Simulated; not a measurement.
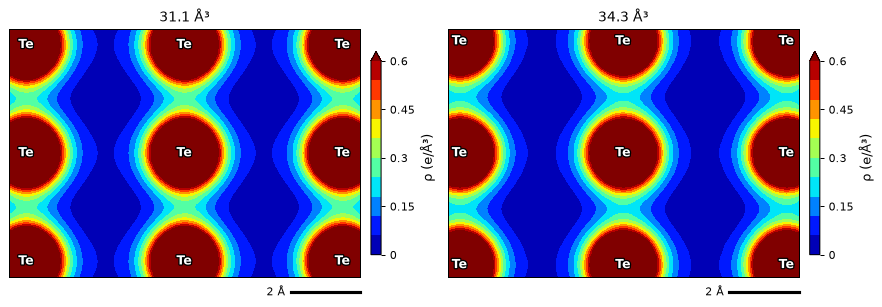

Te. The valence pseudo-density of cells scaled evenly to different volumes (given per atom above each panel), on the (001) plane of each (indices in the axes of the cell below), at one length scale and on one colour scale.

A structure from a database of computed crystals, not necessarily the ambient phase.

Level of theory: Kohn-Sham DFT of a periodic cell, PBE, built-in PAW.

The density is the valence pseudo-density of a PAW calculation; it isn't the true density close to the nuclei.

The largest cell:

```xyz
4
Lattice="9.3947 0.0000 0.0000 0.0000 3.2140 0.0000 0.0000 0.0000 4.5440" Properties=species:S:1:pos:R:3 pbc="T T T"
Te    4.6974    1.6070    0.0000
Te    0.0000    1.6070    0.0000
Te    2.3487    1.6070    2.1783
Te    7.0460    1.6070    2.3657
```

| volume (Å³/atom) | Te–Te contact in the plane (Å) | ρ at its midpoint (e/Å³) | pressure (GPa) | 
| --- | --- | --- | --- |
| 31.07 | 3.110 | 0.265 | 3.4 | 
| 32.36 | 3.152 | ? | ? | 
| 34.30 | 3.214 | 0.222 | −1.8 | 

**Estimate the missing row, and compare with the calculation.**

Over the known rows ln ρ falls by 1.70 per Å of Te–Te distance (the line through the two), which gives 0.247 e/Å³ at 3.152 Å; the calculation gives 0.247 e/Å³. For the pressure, a straight line in volume between the neighbouring rows gives 1.3 GPa; the calculation gives 1.0, lower because pressure rises ever faster on compression.

Time and hardware: 3 timed runs behind this (PBE single point; inputs of 4 atoms) took 5.1 to 6.4 s of wall time each, on 2 threads of AMD EPYC 7B13 (Zen 3). Launch command: `dft run input.yaml --threads 2 --pin off --max-ram 5120MiB --backend cpu --events-out ev --progress --plain --runs-dir out`. The hosts were shared with other jobs. The program was a development build.
